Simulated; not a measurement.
# Run report: In32Sb32O, single-point calculation (part 1 of 3)

- system: In32Sb32O (defect cell, 65 atoms in the cell)
- method: DFT PBE, scalar-relativistic, plane waves, PAW, spin-polarised

The structure derives from a Materials Project entry.

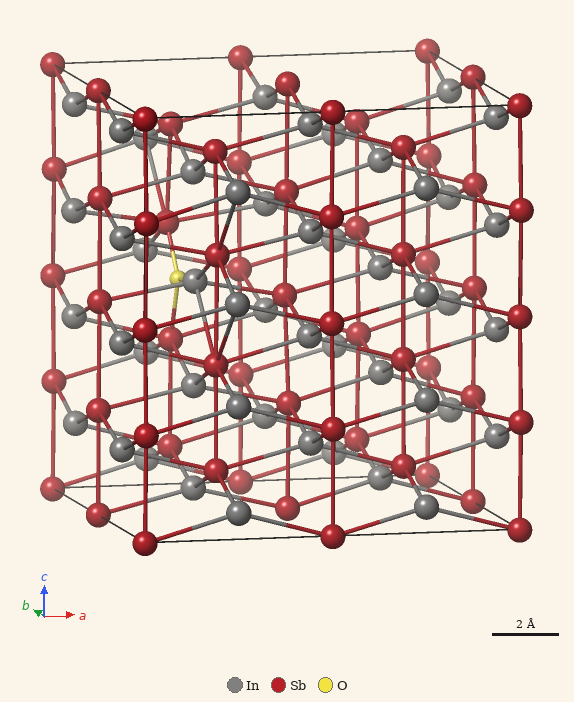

The structure (ball-and-stick view of the cell of the calculation, seen slightly off an axis). An atom can appear more than once, as a periodic image.

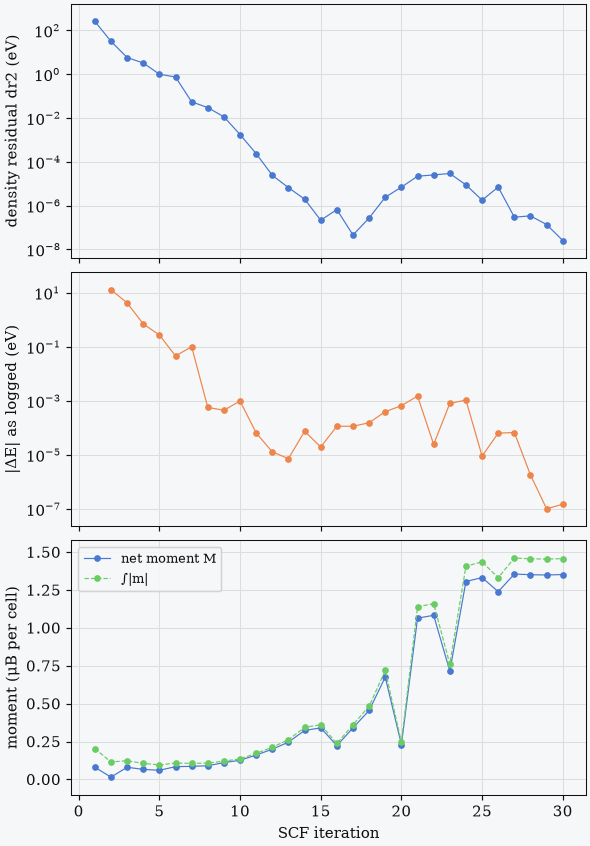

Convergence of the self-consistent field: density residual dr2, size of the energy change and magnetic moment against the SCF iteration. The residual falls unevenly and jumps up by a factor of two or more 6 times on the way down. The net moment goes from 0.1 to 1.4 μB per cell.

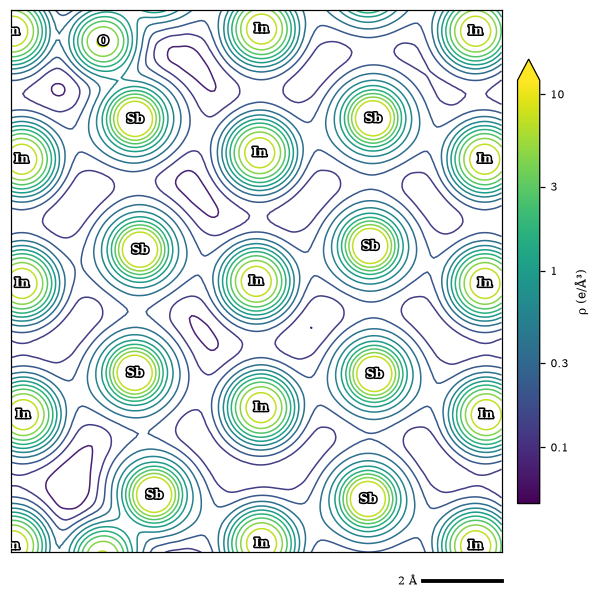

Valence pseudo-density on the (100) plane of the calculation cell. Atoms in the plane: In, Sb and O. In–O (2.32 Å): ρ at the midpoint is about 0.36 e/Å³. In–Sb (2.93 Å): ρ at the midpoint is about 0.29 e/Å³. Sb–Sb (3.13 Å): ρ is about 0.23 e/Å³ halfway. Sb–O (2.13 Å): ρ at the midpoint is about 0.59 e/Å³. In–Sb (2.99 Å): ρ at the midpoint is about 0.26 e/Å³. Away from the nuclei the density in this plane falls to 0.05 e/Å³ at its lowest. In a PAW calculation such maps are meaningful between the atoms, not at the nuclei.

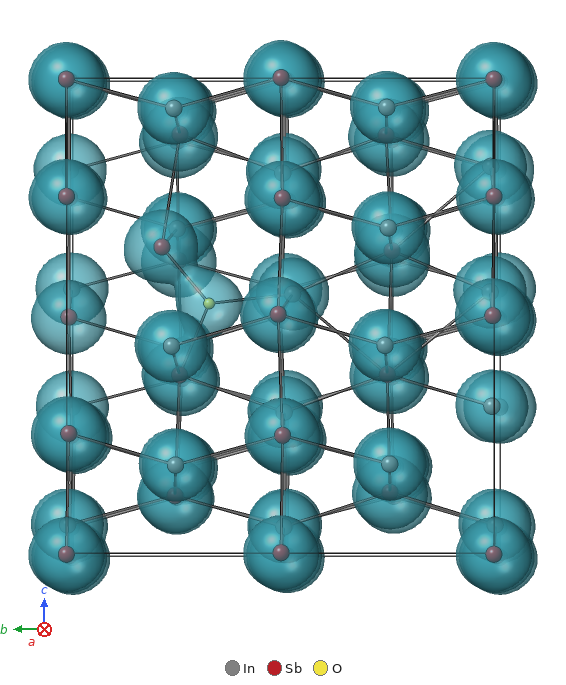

Isosurface of the valence electron density at 0.5 e/Å³ (cyan), seen at an oblique angle. Sticks mark near contacts. The outline is the calculation cell. At this value the density breaks into separate islands; it holds about 75 % of the electrons treated as valence (semicore included). It is pinched off along the In–O (2.32 Å), In–Sb (2.93 Å) and Sb–Sb (3.13 Å) contacts. On the grid the lowest density along these lines, outside the cores, is 0.73 e/Å³ (Sb–O, 2.03 Å), 0.36 e/Å³ (In–O, 2.32 Å), 0.29 e/Å³ (In–Sb, 2.93 Å) and 0.23 e/Å³ (Sb–Sb, 3.13 Å).

These pictures come from the run below.

Input file
```yaml
crystal:
  lattice:
    - [11.77896, 0.0, 0.0]
    - [0.0, 11.77896, 0.0]
    - [0.0, 0.0, 13.091016]
  atoms:
    - { symbol: In, position: [0.2509027171, 0.0014625835, 0.0611191528] }
    - { symbol: In, position: [0.7512654795, -0.0002176298, 0.0599751299] }
    - { symbol: In, position: [-0.0005441316, 0.2445751683, 0.1876168671] }
    - { symbol: In, position: [0.2508760601, 0.4954954403, 0.0570906043] }
    - { symbol: In, position: [0.2521386827, 0.0089386668, 0.3109504491] }
    - { symbol: In, position: [0.5027407229, 0.2447504849, 0.1872412903] }
    - { symbol: In, position: [0.7508066916, 0.4986462166, 0.0647099608] }
    - { symbol: In, position: [0.7517733216, -0.0023826609, 0.3122887297] }
    - { symbol: In, position: [-0.001621257, 0.7457266869, 0.1853586902] }
    - { symbol: In, position: [0.0012093373, 0.2555796314, 0.437452225] }
    - { symbol: In, position: [0.2514819448, 0.4949380227, 0.2984539336] }
    - { symbol: In, position: [0.5036495768, 0.7455397569, 0.1858597546] }
    - { symbol: In, position: [0.2500046335, 0.0129294637, 0.5514678195] }
    - { symbol: In, position: [0.5015677785, 0.2554511923, 0.4383399579] }
    - { symbol: In, position: [0.7518724944, 0.4963328595, 0.3133889791] }
    - { symbol: In, position: [0.7500914908, -0.0015848327, 0.5612643663] }
    - { symbol: In, position: [-0.002968288, 0.7550738676, 0.4358738102] }
    - { symbol: In, position: [0.0001630759, 0.2479763287, 0.6847640217] }
    - { symbol: In, position: [0.2507392798, 0.4752217699, 0.5471862491], spin: 0.2 }
    - { symbol: In, position: [0.507848814, 0.7552213535, 0.4347104925], spin: 0.2 }
    - { symbol: In, position: [0.2510996855, 0.0117570285, 0.8156953176] }
    - { symbol: In, position: [0.5036245767, 0.248151911, 0.6855494889] }
    - { symbol: In, position: [0.7503003894, 0.4978515807, 0.5602552294] }
    - { symbol: In, position: [0.7513555644, 0.0018670356, 0.8110329905] }
    - { symbol: In, position: [-0.0054035135, 0.7482366381, 0.6860873372] }
    - { symbol: In, position: [-0.0006847319, 0.2515384506, 0.9382751424] }
    - { symbol: In, position: [0.2508271532, 0.4981909618, 0.8019716629] }
    - { symbol: In, position: [0.5068639269, 0.7486184337, 0.6862356069] }
    - { symbol: In, position: [0.5027138005, 0.2515498127, 0.9374336525] }
    - { symbol: In, position: [0.7512018921, 0.5003784749, 0.8126506336] }
    - { symbol: In, position: [-0.0031189169, 0.74952216, 0.9363706493] }
    - { symbol: In, position: [0.5051443024, 0.7498567383, 0.9368223042] }
    - { symbol: Sb, position: [0.0005148882, 0.0010045627, -0.002230731] }
    - { symbol: Sb, position: [0.5017374165, 0.0012134216, -0.0018789194] }
    - { symbol: Sb, position: [-0.0015257374, 0.4987355762, 0.0010963676] }
    - { symbol: Sb, position: [0.0024404168, -0.004537438, 0.2521555145] }
    - { symbol: Sb, position: [0.2510518448, 0.2475204724, 0.1299264513] }
    - { symbol: Sb, position: [0.5035677398, 0.498638925, 0.0007125185] }
    - { symbol: Sb, position: [0.5012076025, -0.0048098892, 0.252269357] }
    - { symbol: Sb, position: [0.7510467375, 0.2455248421, 0.1246029726] }
    - { symbol: Sb, position: [-0.0019695267, 0.4951928746, 0.2481095541] }
    - { symbol: Sb, position: [0.2517240114, 0.7502469691, 0.1226969306] }
    - { symbol: Sb, position: [0.0013757115, 0.0036493938, 0.5000421569] }
    - { symbol: Sb, position: [0.251611991, 0.2536526022, 0.3779464019] }
    - { symbol: Sb, position: [0.5055181276, 0.4955020715, 0.2489543948] }
    - { symbol: Sb, position: [0.7510539065, 0.7535064566, 0.1226752221] }
    - { symbol: Sb, position: [0.4990504113, 0.0021132768, 0.5001018754] }
    - { symbol: Sb, position: [0.7512697545, 0.2508352944, 0.3757756154] }
    - { symbol: Sb, position: [0.0036940898, 0.5055964857, 0.5030001784] }
    - { symbol: Sb, position: [0.250843249, 0.7395824843, 0.3768408375], spin: 0.2 }
    - { symbol: Sb, position: [0.0045404485, 0.0007505402, 0.7511569241] }
    - { symbol: Sb, position: [0.2526940892, 0.2425910099, 0.6382483721] }
    - { symbol: Sb, position: [0.4976516515, 0.5065936471, 0.5023242034] }
    - { symbol: Sb, position: [0.7528431877, 0.7416445208, 0.3722631616] }
    - { symbol: Sb, position: [0.4982075035, 0.0004187208, 0.7519557564] }
    - { symbol: Sb, position: [0.7510153926, 0.249274374, 0.6233640987] }
    - { symbol: Sb, position: [0.0023649924, 0.4958285194, 0.7473832436] }
    - { symbol: Sb, position: [0.2506822151, 0.7808765612, 0.6463640231], spin: 0.2 }
    - { symbol: Sb, position: [0.2505719971, 0.256432392, 0.8812030632] }
    - { symbol: Sb, position: [0.4998428838, 0.4957757762, 0.7478453154] }
    - { symbol: Sb, position: [0.7506591618, 0.7484028913, 0.6209695617] }
    - { symbol: Sb, position: [0.7513574062, 0.2501657518, 0.8753299806] }
    - { symbol: Sb, position: [0.2508464567, 0.7388096712, 0.8834895793] }
    - { symbol: Sb, position: [0.7512409186, 0.7521120513, 0.8721323073] }
    - { symbol: O, position: [0.2539305774, 0.6705611603, 0.5272296787], spin: 0.2 }
magnetization:
  spin_polarized: true
basis:
  ecutwfc: 420
  fft_grid_basis: typed
kpoints:
  mp_grid: { grid: [1, 1, 1] }
hamiltonian:
  xc: pbe
  pseudopotentials: { kind: paw }
scf:
  occupations: { method: gaussian, width: 0.05 }
output:
  forces: true
  stress: false
  eigenvalues: true
  bader: true
  write_density: true
  volumetric_format: npy
  populations: true
```

Launched with:
```bash
dft run input.yaml --threads 8 --pin off --max-ram 16384MiB --backend cpu --events-out ev --progress --plain --runs-dir out
```

What the program printed
```
Engine: dft, aarch64-unknown-linux-gnu
Pseudopotentials: kind: paw
Pseudopotential: In, paw, valence charge 13, recommended cutoff 420 eV (normal), In.paw
Pseudopotential: Sb, paw, valence charge 15, recommended cutoff 420 eV (normal), Sb.paw
Pseudopotential: O, paw, valence charge 6, recommended cutoff 420 eV (normal), O.paw
Functional definition: PBE
  parameter kappa = 0.804
  parameter beta = 0.06672455060314922
  exchange = pbe_x(kappa = kappa, mu = beta*pi^2/3)
  correlation = pbe_c(beta = beta)
Crystal: 65 atoms, lattice volume = 1816.299 Å³
Basis set: ecut = 420 eV, 35507 PW (Γ), exchange–correlation on 160×160×180 points (8 copies of the dense FFT grid, shifted against one another)
Bands: 542, of which v1, the nominal top of the filled ones, is band 451 counted from 1 (450 counted from 0)
Symmetry: 1 space group operations
Space group: P1 (ITA 1), of the structure as read, at distance tolerance 1.2e-4 Å
Magnetic group: BNS 1.1 (UNI 1), of the structure as read, at distance tolerance 1.2e-4 Å
k-points: 1
Non-local potential: In, projectors of the file, l = 0: 2, l = 1: 2, l = 2: 2, l = 3: 2
Non-local potential: Sb, projectors of the file, l = 0: 2, l = 1: 2, l = 2: 2, l = 3: 2
Non-local potential: O, projectors of the file, l = 0: 2, l = 1: 2, l = 2: 1
PAW form: soft (Blöchl's): semilocal exchange-correlation on the pseudo side does not see the compensation charge
PAW one-centre angular grid: In, 590 points (default); XC on 64 Gauss nodes
PAW one-centre angular grid: Sb, 590 points (default); XC on 64 Gauss nodes
PAW one-centre angular grid: O, 110 points (default); XC on 64 Gauss nodes
Initial density: superposition of atomic densities (chi_scale 0.1, normalization cell, long waves kept (reshape's long-wave potential 0.57 eV rms))
Starting moments: Σ|m| = 1 μB on 5 of 65 sites
Initial wavefunctions: pseudopotential atomic-orbital guess
Functional: x = pbe(κ = 0.804, μ = 0.2195149727645171), c = pbe(β = 0.06672455060314922)
```

Cost: the run behind this (65 atoms in its input) took 2.5 min of wall time on 8 threads of Arm Neoverse V2, with a peak memory of 4.8 GiB. The host was shared with other jobs. The program was a development build.
